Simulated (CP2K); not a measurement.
# A series of single points on AlCo

System: AlCo (2 atoms in the cell).
Method: Kohn-Sham DFT of a periodic cell, LDA, GTH-PADE with UZH-TZVP basis, spin-polarised (CP2K 2026.2).

The 6 runs differ only in the geometry, by an even scaling of the cell at fixed fractional positions. The structure derives from a Materials Project entry.

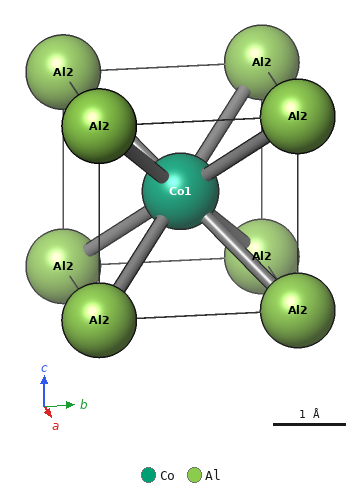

Figure 1. The structure of run 4 (ball-and-stick view of the cell of the calculation, seen slightly off an axis; atoms are numbered from 1 in the order of the input). An atom can appear more than once, as a periodic image.

## Input of run 4
```
&GLOBAL
  PROJECT alco_eos
  RUN_TYPE ENERGY_FORCE
  PRINT_LEVEL LOW
&END GLOBAL
&FORCE_EVAL
  METHOD QS
  STRESS_TENSOR ANALYTICAL
  &DFT
    BASIS_SET_FILE_NAME BASIS_MOLOPT_UZH
    POTENTIAL_FILE_NAME GTH_POTENTIALS
    UKS T
    MULTIPLICITY 3
    WFN_RESTART_FILE_NAME previous-RESTART.kp
    &MGRID
      CUTOFF 850
      REL_CUTOFF 60
      NGRIDS 4
    &END MGRID
    &QS
      METHOD GPW
      EPS_DEFAULT 1.0E-9
    &END QS
    &KPOINTS
      SCHEME MONKHORST-PACK 9 9 9
      GAMMA_CENTERED T
      SYMMETRY T
      SYMMETRY_BACKEND SPGLIB
    &END KPOINTS
    &SCF
      SCF_GUESS RESTART
      EPS_SCF 1.0E-6
      MAX_SCF 150
      ADDED_MOS 13 15
      CHOLESKY OFF
      EPS_EIGVAL 1.0E-7
      &DIAGONALIZATION ON
        ALGORITHM STANDARD
      &END DIAGONALIZATION
      &MIXING ON
        METHOD PULAY_MIXING
        ALPHA 0.4
        BETA 1.5
        NBUFFER 6
      &END MIXING
      &SMEAR ON
        METHOD FERMI_DIRAC
        ELECTRONIC_TEMPERATURE [K] 116.045
      &END SMEAR
    &END SCF
    &XC
      &XC_FUNCTIONAL
        &LDA_X
        &END LDA_X
        &LDA_C_PW
        &END LDA_C_PW
      &END XC_FUNCTIONAL
    &END XC
    &PRINT
      &KPOINTS ON
      &END KPOINTS
      &MULLIKEN ON
      &END MULLIKEN
      &MO ON
        ENERGIES T
        OCCUPATION_NUMBERS T
        &EACH
          QS_SCF 0
        &END EACH
        ADD_LAST NUMERIC
      &END MO
    &END PRINT
  &END DFT
  &SUBSYS
    &CELL
      A 2.8380752986 0.0000000000 0.0000000000
      B 0.0000000000 2.8380752986 0.0000000000
      C 0.0000000000 0.0000000000 2.8380752986
      PERIODIC XYZ
    &END CELL
    &COORD
      SCALED
      Co  0.5000000000 0.5000000000 0.5000000000
      Al  0.0000000000 0.0000000000 0.0000000000
    &END COORD
    &KIND Co
      BASIS_SET TZVP-MOLOPT-PBE-GTH-q17
      POTENTIAL GTH-PADE-q17
      MAGNETIZATION 2.0
    &END KIND
    &KIND Al
      BASIS_SET TZVP-MOLOPT-PBE-GTH-q3
      POTENTIAL GTH-PADE-q3
    &END KIND
    &PRINT
      &ATOMIC_COORDINATES ON
      &END ATOMIC_COORDINATES
      &CELL ON
      &END CELL
    &END PRINT
  &END SUBSYS
  &PRINT
    &FORCES ON
    &END FORCES
    &STRESS_TENSOR ON
    &END STRESS_TENSOR
  &END PRINT
&END FORCE_EVAL
```

Command:
```bash
OMP_NUM_THREADS=1 cp2k.psmp -i alco_eos.inp -o alco_eos.out
```

Run 2 differs from it as follows:
```diff
-      A 2.8380752986 0.0000000000 0.0000000000
-      B 0.0000000000 2.8380752986 0.0000000000
-      C 0.0000000000 0.0000000000 2.8380752986
+      A 2.7812984956 0.0000000000 0.0000000000
+      B 0.0000000000 2.7812984956 0.0000000000
+      C 0.0000000000 0.0000000000 2.7812984956
```

## Results, with one run withheld

| run | volume per atom (Å³) | free energy per atom, from the lowest run given (meV) | pressure (GPa) |
| --- | --- | --- | --- |
| 1 | 10.533 | 1.71 | 5.23 |
| 2 | 10.758 | ? | ? |
| 3 | 10.982 | 0.00 | −3.69 |
| 4 | 11.430 | 20.70 | −10.90 |
| 5 | 11.654 | 38.09 | −13.96 |
| 6 | 11.878 | 59.56 | −16.70 |

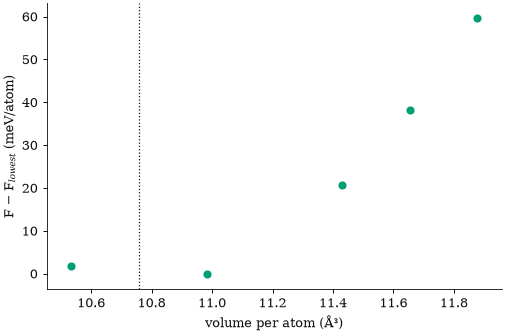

Figure 2. Free energy per atom of the runs given; the dotted line marks run 2.

Fit the runs given and predict run 2.

A cubic polynomial in V^(−2/3) (the Birch–Murnaghan form), fitted to the 5 runs given, misses them by under 0.01 meV per atom. With x = V^(−2/3) − 0.19884 Å⁻², it reads F = 11.466 − 4569.7 x + 3.7888e+05 x² + 51132 x³ (meV per atom). At run 2 it gives −2.26 meV per atom, and the run itself gives −2.26. The slope of the fit gives a pressure −dF/dV of 0.52 GPa there, and the run prints 0.53 GPa. The fit has its minimum at 10.785 Å³ per atom, where V d²F/dV² gives 210 GPa: the bulk modulus at this level, since symmetry fixes the shape and the positions.

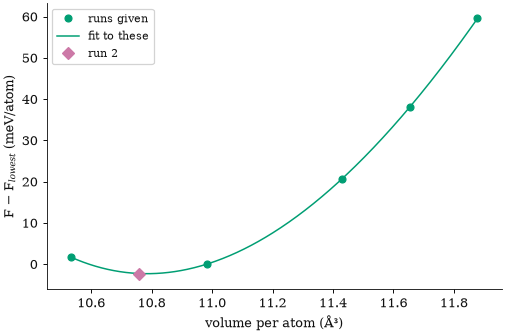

Figure 3. The fit and the withheld run.

## Some lines of the output (run 2)
```
[...]
 CELL_REF| Volume [angstrom^3]:                                        21.515072
                        Smear method:                                FERMI_DIRAC
  Step     Update method      Time    Convergence         Total energy    Change
  Fermi energy:                                                 0.44807943617353
  Total energy:                                              -147.52789217077907
  Total energy (extrapolated to T->0):                       -147.52788671796924
 MO| E(Fermi):            0.448079 a.u.         12.192862 eV
 MO| Band gap:            0.064007 a.u.          1.741725 eV
 MO| Band gap:            0.029938 a.u.          0.814666 eV
 MO| Band gap:            0.007668 a.u.          0.208670 eV
 MO| Band gap:            0.000023 a.u.          0.000639 eV
 MO| Band gap:            0.000538 a.u.          0.014628 eV
 MO| Band gap:            0.038417 a.u.          1.045378 eV
 MO| Band gap:            0.024399 a.u.          0.663934 eV
```

Run times: 6 timed runs behind this (LDA single point; inputs of 2 atoms) needed 53 to 92 s of wall time each (median 61 s), on one thread of Intel Xeon Platinum 8488C (Sapphire Rapids). The hosts were shared with other jobs, which can slow a run.
